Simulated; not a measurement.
System: Ta12HBr (slab).

The calculation's input:

```
crystal:
  lattice:
    - [5.9136804077, 0.0, 0.0]
    - [-2.9568402038, 5.1213974629, 0.0]
    - [0.0, 0.0, 22.8284998336]
  atoms:
    - { symbol: Ta, position: [0.3333333333, 0.1666666667, 0.3504391466] }
    - { symbol: Ta, position: [0.3333333333, 0.6666666667, 0.3504391466] }
    - { symbol: Ta, position: [0.8333333333, 0.1666666667, 0.3504391466] }
    - { symbol: Ta, position: [0.8333333333, 0.6666666667, 0.3504391466] }
    - { symbol: Ta, position: [0.831449494, 0.4169787293, 0.4534891446] }
    - { symbol: Ta, position: [0.8308035426, 0.9159986002, 0.4553487215] }
    - { symbol: Ta, position: [0.3307993015, 0.4152430657, 0.4561899219] }
    - { symbol: Ta, position: [0.3310025338, 0.9151327656, 0.4540707287] }
    - { symbol: Ta, position: [0.0716458701, 0.4239984696, 0.5601323024] }
    - { symbol: Ta, position: [0.0822428648, -0.0928145421, 0.5605155052] }
    - { symbol: Ta, position: [0.5912924949, 0.4157170448, 0.5600198689] }
    - { symbol: Ta, position: [0.5783150039, -0.0810822974, 0.5572572357] }
    - { symbol: Br, position: [0.2363695414, 0.2468847708, 0.6506760323] }
    - { symbol: H, position: [-0.2624444802, -0.2544247447, 0.60578772] }
basis:
  ecutwfc: 420
kpoints:
  mp_grid: { grid: [4, 4, 1] }
hamiltonian:
  xc: pbe
  dispersion: d3bj
scf:
  occupations: { method: gaussian, width: 0.1 }
output:
  forces: true
  eigenvalues: true
  write_density: true
  volumetric_format: npy
efield:
  axis: 3
  dipole_correction: true
  ramp_width: 0.04
```

Launched as:

```sh
dft run input.yaml --threads 4 --pin off --max-ram 10240MiB --backend cpu --events-out ev --progress --plain --runs-dir out
```

Computed with DFT PBE+D3(BJ), scalar-relativistic, plane waves, PAW.

> What will maps of the valence pseudo-density show?

Ta–Br (2.71 Å): the density is about 0.35 e/Å³ at the midpoint.
Ta–H (2.03 Å): ρ at the midpoint is about 0.58 e/Å³.

> Does the calculation make it a metal, or give it a gap?

It has no gap at the Fermi level in this calculation.

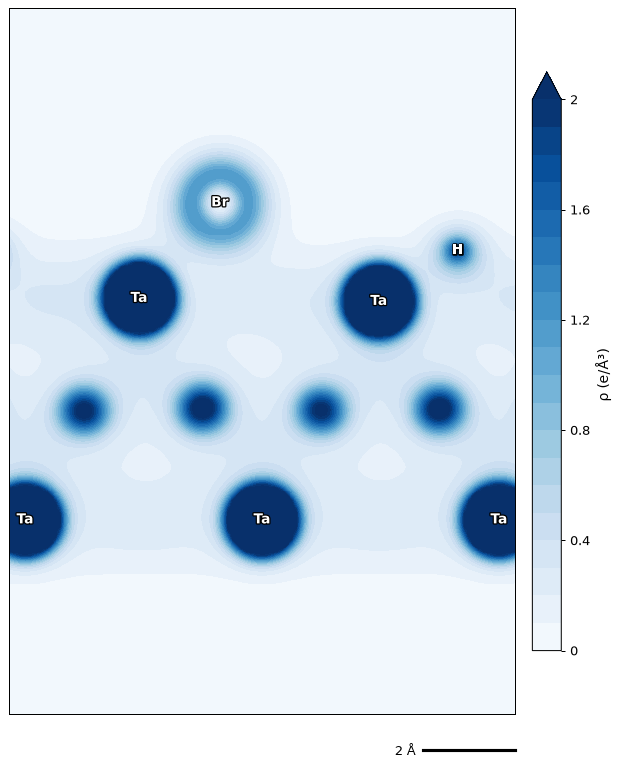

Computed valence pseudo-density on the (110) plane of the calculation cell, a cut from vacuum to vacuum. Atoms just off the plane (Ta, 0.7 Å away) can leave unmarked features too.

Core electrons are frozen (PAW), and the valence fields are smoothed inside the atomic spheres.

Timing: the PBE+D3(BJ) single point behind this (14 atoms in its input) took 9.8 s on 4 threads of Intel Xeon Platinum 8488C (Sapphire Rapids), with a peak memory of 1.7 GiB. The host was shared with other jobs. The program was a development build.
